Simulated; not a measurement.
A series of calculations on TiAl$_{2}$

## 1. Relaxation

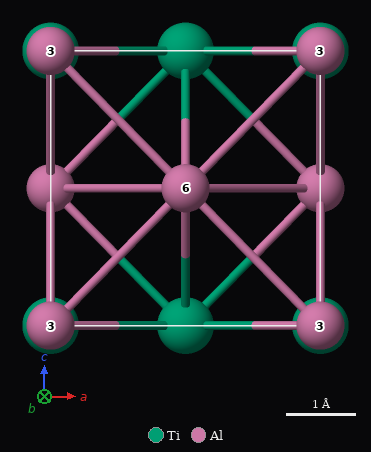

Starting structure of a crystal of TiAl₂ (set up in Cmmm) (coarse preliminary run). Style: ball-and-stick. Shown: the conventional cell (2 times the calculation's cell), along the b axis. Lengths and directions refer to the drawn axes.

Level of theory: DFT PBEsol, scalar-relativistic, plane waves, PAW.

Input
```yaml
crystal:
  lattice:
    - [1.97955, -6.0472, 0.0]
    - [1.97955, 6.0472, 0.0]
    - [0.0, 0.0, 4.0315]
  atoms:
    - { symbol: Ti, position: [0.649, 0.351, 0.0] }
    - { symbol: Ti, position: [0.351, 0.649, 0.0] }
    - { symbol: Al, position: [0.0, 0.0, 0.0] }
    - { symbol: Al, position: [0.824, 0.176, 0.5] }
    - { symbol: Al, position: [0.176, 0.824, 0.5] }
    - { symbol: Al, position: [0.5, 0.5, 0.5] }
basis:
  ecutwfc: 420
kpoints:
  mp_grid: { grid: [6, 6, 6] }
hamiltonian:
  xc: pbesol
scf:
  occupations: { method: gaussian, width: 0.1 }
output:
  forces: true
  stress: true
  eigenvalues: true
relax:
  adjacent_minimum: "off"
  f_tol: 0.05
  max_steps: 80
  cell: { stress_tol: 0.5 }
```

Launched with:
```bash
dft run input.yaml --threads 1 --pin off --max-ram 2560MiB --backend cpu --events-out ev --progress --plain --runs-dir out
```

### Where does the relaxation end?

The energy falls by 0.118 eV per cell of the calculation in 2 accepted moves (4 points after the start). The largest force component goes from 0.84 to 0.023 eV/Å. The pressure goes from −2.77 to 0.17 GPa. The line search rejected the trial step at point 1 of the run, counted from 0. The SCF was repeated once at an unchanged geometry on a basis and grid sized afresh for the cell, which shifted the energy by 0.8 meV per cell of the calculation at most. The largest moves relative to the cell, 0.090 Å, are those of Ti1 and Ti2. Ti1 goes along −b. By element the largest moves are Ti 0.090 Å, Al 0.036 Å. The drawn cell changes as follows: a 3.959 → 3.896 Å (−1.6 %), b 12.094 → 12.044 Å (−0.4 %), c 4.032 → 3.975 Å (−1.4 %); the volume changes by −3.4 %. Among the contacts that change: Ti1–Ti2 3.144 → 2.979 Å, Ti1–Al4 2.923 → 2.858 Å, Al4–Al6 2.907 → 2.852 Å, Ti1–Al5 2.844 → 2.790 Å. The space group stays Cmmm (No. 65).

After the run, drawn alike:

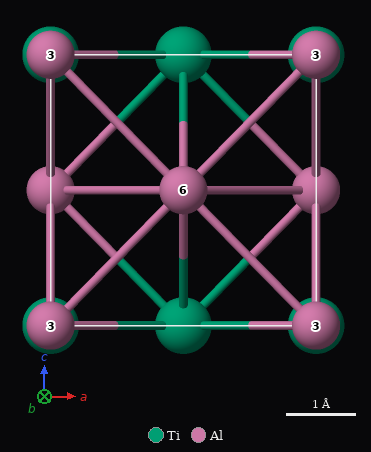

## 2. Relaxation

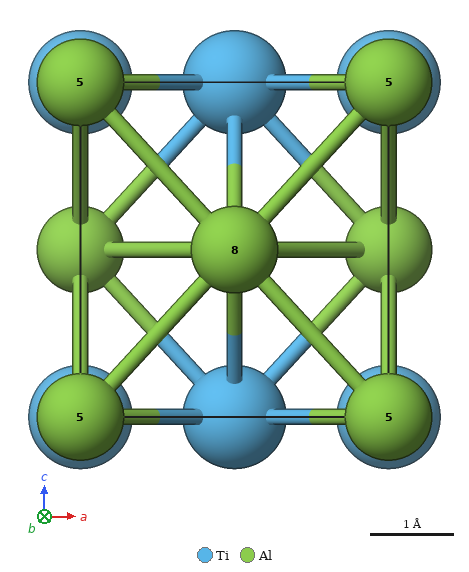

This is the input geometry for a relaxation of a crystal of TiAl₂ (set up in Cmmm). Style: ball-and-stick. Shown: the cell of the calculation, along the b axis.

Case: biaxial strain in the a-b plane of -4.0 %; c and atoms relaxed.

Theory: DFT PBEsol, scalar-relativistic, plane waves, PAW.

Input
```yaml
crystal:
  lattice:
    - [3.7446411635, 0.0, 0.0]
    - [0.0, 11.5704512102, 0.0]
    - [0.0, 0.0, 4.0677631781]
  atoms:
    - { symbol: Ti, position: [0.5, 0.8427182959, 0.0] }
    - { symbol: Ti, position: [0.0, 0.6572817041, 0.0] }
    - { symbol: Ti, position: [0.0, 0.3427182959, 0.0] }
    - { symbol: Ti, position: [0.5, 0.1572817041, 0.0] }
    - { symbol: Al, position: [0.0, 0.0, 0.0] }
    - { symbol: Al, position: [0.5, 0.6721603009, 0.5] }
    - { symbol: Al, position: [0.0, 0.8278396991, 0.5] }
    - { symbol: Al, position: [0.5, 0.0, 0.5] }
    - { symbol: Al, position: [0.5, 0.5, 0.0] }
    - { symbol: Al, position: [0.0, 0.1721603009, 0.5] }
    - { symbol: Al, position: [0.5, 0.3278396991, 0.5] }
    - { symbol: Al, position: [0.0, 0.5, 0.5] }
basis:
  ecutwfc: 420
kpoints:
  mp_grid: { grid: [10, 4, 10] }
hamiltonian:
  xc: pbesol
scf:
  occupations: { method: gaussian, width: 0.1 }
output:
  forces: true
  stress: true
  eigenvalues: true
relax:
  adjacent_minimum: "off"
  f_tol: 0.008
  max_steps: 40
  cell: { stress_tol: 0.015, fix: [a, b, gamma] }
```

Run as
```bash
dft run input.yaml --threads 1 --pin off --max-ram 2560MiB --backend cpu --events-out ev --progress --plain --runs-dir out
```

Question: Predict the outcome.

Answer: The energy falls by 7.3 meV per cell of the calculation in 3 accepted moves (4 points after the start). Largest force component: 0.15 eV/Å at the start, 0.00014 eV/Å at the end. The pressure goes from 7.88 to 7.19 GPa. At 1 point the geometry stayed and the basis and grid were re-selected for the new cell (energy shift of 0.3 meV per cell of the calculation at most each time). The largest moves relative to the cell, 0.012 Å, are those of Ti1, Ti2, Ti3 and Ti4. Ti1 goes along −b. Largest moves by element: Ti 0.012 Å, Al 0.008 Å. The drawn cell changes as follows: a unchanged at 3.745 Å, b unchanged at 11.570 Å, c 4.068 → 4.087 Å (+0.5 %); the volume changes by +0.5 %. Some distances before and after: Ti1–Ti2 2.848 → 2.830 Å, Ti1–Al8 2.729 → 2.744 Å, Al10–Al11 2.598 → 2.609 Å, Ti1–Al5 2.611 → 2.619 Å. The space group stays Cmmm (No. 65). Cost: 5.3 min on 1 thread of Arm Neoverse V1, with other jobs on the host, peak memory 0.88 GiB.

Step by step:

| step | E − E(0), meV/atom | largest force component, eV/Å | pressure, GPa | volume, Å³/atom | note |
| --- | --- | --- | --- | --- | --- |
| 0 | 0.00 | 0.1544 | 7.88 | 14.687 |  |
| 1 | -0.54 | 0.0588 | 7.15 | 14.759 |  |
| 2 | -0.58 | 0.0085 | 7.14 | 14.760 |  |
| 3 | -0.58 | 0.0002 | 7.18 | 14.755 |  |
| 4 | -0.61 | 0.0001 | 7.19 | 14.755 | same geometry, new basis |

## 3. A change

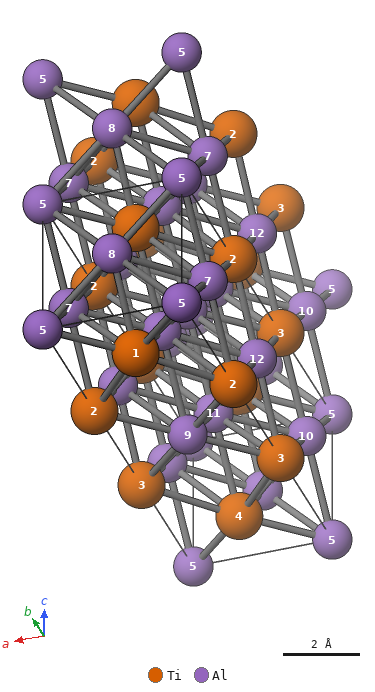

Reference structure: a crystal of TiAl2 (set up in Cmmm). A ball-and-stick model of the cell of the calculation, repeated 1 × 1 × 2 with one cell outlined, seen from a free direction.

Level of theory: DFT PBEsol, scalar-relativistic, plane waves, PAW. (plane-wave cutoff 420 eV; k-point mesh 10 × 4 × 10; occupations gaussian; smearing width 0.1 eV; no spin polarisation)

Change: Biaxial strain in the a–b plane, −4.0 %, is applied. The c axis and the atoms are relaxed.

The input:

The input is the one shown above.

Predict the response.

Energy change: +38.9 meV per atom. The pressure goes from 0.0 to 7.2 GPa. The principal stresses (compression positive) are 11.2 GPa along b, 10.4 GPa along a, none along the third axis. The volume changes by −5.2 %, with a 3.901 → 3.745 Å (−4.0 %), b 12.053 → 11.570 Å (−4.0 %), c 3.972 → 4.087 Å (+2.9 %). The largest moves relative to the cell, 0.024 Å, are those of Ti1, Ti2, Ti3 and Ti4. Ti2 goes along +b. Largest moves by element: Ti 0.024 Å, Al 0.017 Å. Near-neighbour distances before and after: Ti–Ti 2.986 → 2.830 Å, Al–Al 2.854 → 2.728 Å, Al–Ti 2.711 → 2.619 Å, Al–Al 2.694 → 2.609 Å. The space group stays Cmmm (No. 65).

Drawn alike, the variant:

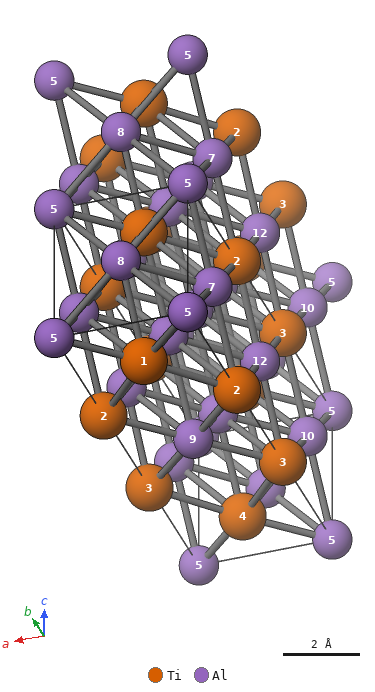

## 4. Series

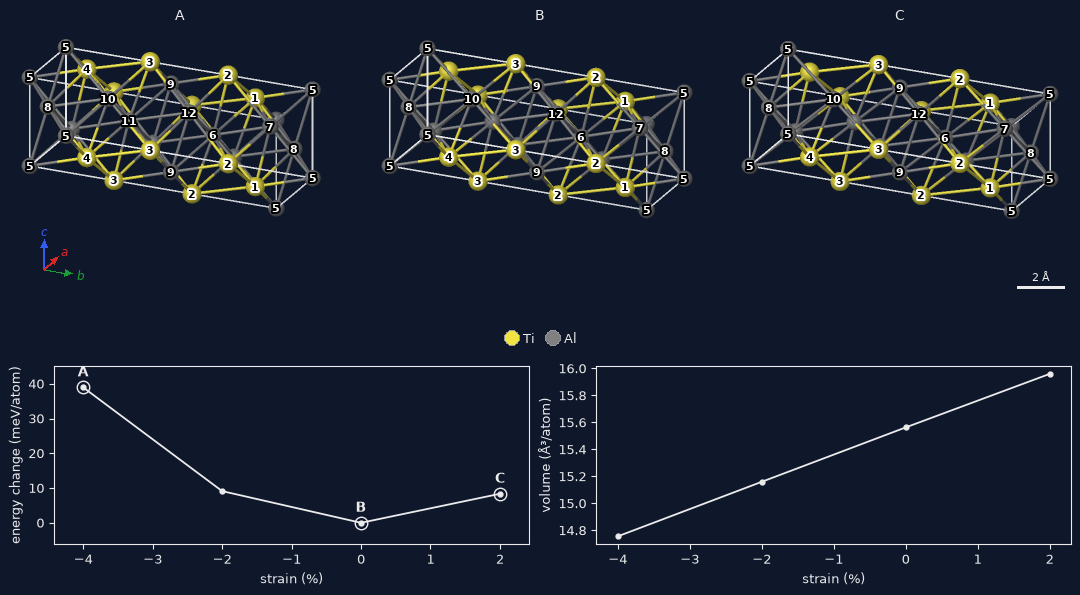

Members of a series of calculations on a crystal of TiAl$_{2}$ (set up in Cmmm), marked on the first curve. Style: ball-and-stick. Shown: the cell of the calculation, from a free direction.

Theory: DFT PBEsol, scalar-relativistic, plane waves, PAW. Settings: plane-wave cutoff 420 eV; k-point mesh 10 × 4 × 10; occupations gaussian; smearing width 0.1 eV; no spin polarisation.

Question: Describe the series.

Answer: Biaxial strain in the a–b plane, c and atoms relaxed. A (strain −4.0 %): energy change 38.9 meV/atom, volume 14.76 Å³ per atom. B (strain 0.0 %): energy change 0.0 meV/atom, volume 15.56 Å³ per atom. C (strain 2.0 %): energy change 8.4 meV/atom, volume 15.96 Å³ per atom. The rest compares A with C. The drawn cell changes as follows: a 3.745 → 3.979 Å (+6.2 %), b 11.570 → 12.294 Å (+6.2 %), c 4.087 → 3.916 Å (−4.2 %); the volume changes by +8.2 %. Near-neighbour distances before and after: Ti–Ti 2.830 → 3.063 Å, Al–Al 2.728 → 2.918 Å, Al–Ti 2.619 → 2.757 Å.
